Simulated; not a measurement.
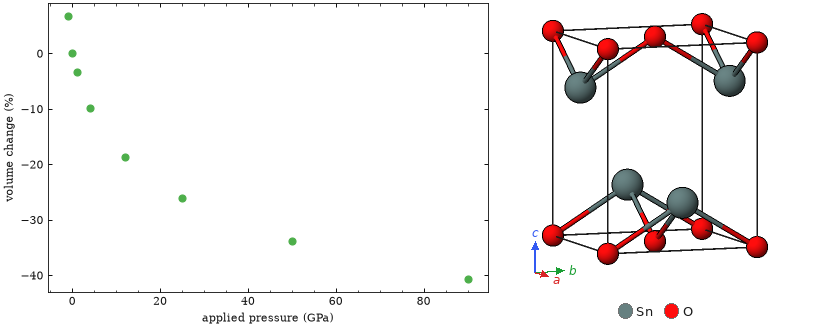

Caption: Volume change against applied pressure for SnO, space group P4/nmm (No. 129). The conventional cell is drawn beside the plot.

The volume change falls from 6.66 % at applied pressure −1 GPa to −40.65 % at 90 GPa.

Calculation: volume, enthalpy and cell of a crystal along a series of hydrostatic pressures at zero temperature, keeping its symmetry; changes are against the given cell; the k mesh follows the cell and the gap; plane waves with PAW datasets, Γ-centred k mesh. Level: r2SCAN, no spin polarisation.

- wave cutoff: 500 eV
- occupations: Gaussian
- k mesh at zero pressure: 10×10×8
- smearing width at zero pressure: 0.01 eV

The given structure:
```cif
data_structure
_symmetry_space_group_name_H-M 'P 1'
_symmetry_Int_Tables_number 1
_cell_length_a 3.8078
_cell_length_b 3.8078
_cell_length_c 4.9361
_cell_angle_alpha 90.000
_cell_angle_beta 90.000
_cell_angle_gamma 90.000
_cell_volume 71.57
loop_
_atom_site_label
_atom_site_type_symbol
_atom_site_fract_x
_atom_site_fract_y
_atom_site_fract_z
_atom_site_occupancy
Sn1 Sn 0.00000 0.50000 0.23240 1
Sn2 Sn 0.50000 0.00000 0.76760 1
O1 O 0.50000 0.50000 0.00000 1
O2 O 0.00000 0.00000 0.00000 1
```

Limits of the calculation: a crossing between the sampled k points may be missed; far from the equilibrium volume; narrow smearing for a metal.

Cost: 8 timed runs behind this (inputs of 4 atoms) needed 2.1 to 5.7 min of wall time each (median 4.8 min), on one thread of Intel Xeon Platinum 8375C (Ice Lake) or Intel Xeon at 2.5 GHz (Skylake/Cascade Lake). Among them: r2SCAN cell relaxation, 2.1 min. The hosts were shared with other jobs. The program was a development build.
